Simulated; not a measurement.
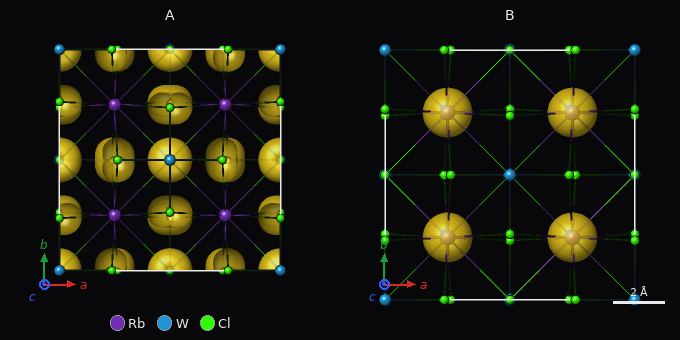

Rb2WCl6: densities of the states in two energy windows, as isosurfaces (each at a level of its own) in the conventional cell.

Space group Fm-3m; not relaxed (largest force 0.3 eV/Å). Spin-orbit coupling, left out here, splits and shifts the levels of such heavy elements, by tenths of an eV up to several eV.

Theory: DFT PBE, scalar-relativistic, plane waves, PAW.

Core electrons are frozen (PAW), so the fields are smoothed inside the atomic spheres.

Match the panels to the energy ranges (zero at the Fermi level): −11.17 to −10.99 eV and −4.2 to −2.8 eV.

Answer. Panel A: −4.2 to −2.8 eV, a separate group of bands, mainly Cl 3p (over 95 %).
Panel B: −11.17 to −10.99 eV, a separate group of bands, mainly Rb 4p (over 95 %).
The characters are Löwdin shares on a minimal set of atomic orbitals.

Cost of the run: 8.1 s on 2 threads of Arm Neoverse V1, on a shared host, peak memory 0.56 GiB.
